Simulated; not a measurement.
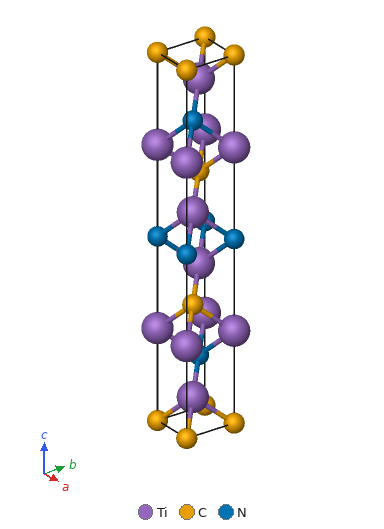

Structure drawing (ball-and-stick), viewed slightly off an axis. The frame is the conventional unit cell; atoms at its boundary are shown with their periodic copies.

Cell constants: a = 3.05 Å, b = 3.05 Å, c = 15.00 Å, α = 90.00°, β = 90.00°, γ = 120.00°.

Q: What ratio of elements does the structure have?

A: Ti2CN. The cell holds 6 Ti, 3 C, 3 N, counting shared atoms by their share.

Q: What lattice type does the structure have?

A: Rhombohedral (trigonal R) lattice; the crystal system is trigonal.

Q: Give the space group.

A: R-3m (No. 166), with Ti on 6c, C on 3a and N on 3b.

Q: Is the bonded network molecular, chain-like, layered or three-dimensional?

A: The bonds build a three-dimensional framework.

The structure comes from a structure listed in the Materials Project. It was relaxed at fixed volume with DFT r2SCAN, scalar-relativistic, plane waves, PAW.

At this level of theory the cell isn't at rest (stretched, at -8 GPa), so its distances can differ from those at equilibrium, the more so the softer the solid.

Run time: the r2SCAN fixed-volume relaxation behind this (4 atoms in its input) took 2.8 min of wall time on one thread of Arm Neoverse V1. Launch command: `dft run input.yaml --threads 1 --pin off --max-ram 2560MiB --backend cpu --events-out ev --progress --plain --runs-dir out`. The host was shared, so the time is rough. The program was a development build.
